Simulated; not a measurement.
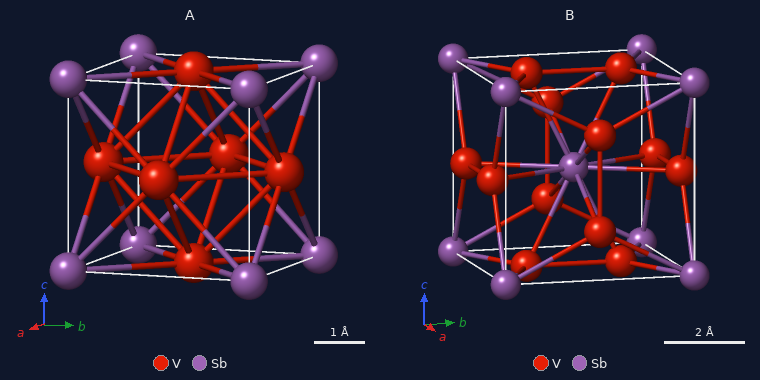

Two structures of V$_{3}$Sb, each relaxed to rest (conventional cells in solid outline, small ones repeated, not to one scale). Method: DFT PBE, scalar-relativistic, plane waves, PAW, without spin polarisation.

> Describe A and B.

A: Cu₃Au (L1₂) type, Pm-3m. B: Cr₃Si (A15) type, Pm-3n.

> What is the energy order of the two?

B is lower, by 148 meV/atom at this level of theory (energies at zero smearing). Volumes: A 15.2, B 15.0 Å³/atom.

One or both may be structure types tried for this composition rather than known phases.

Of two timed runs behind this (PBE cell relaxation; inputs of 4 to 8 atoms), the shorter took 31 s of wall time and the longer 98 s, on one thread of Arm Neoverse V1. The hosts were shared with other jobs. The program was a development build.
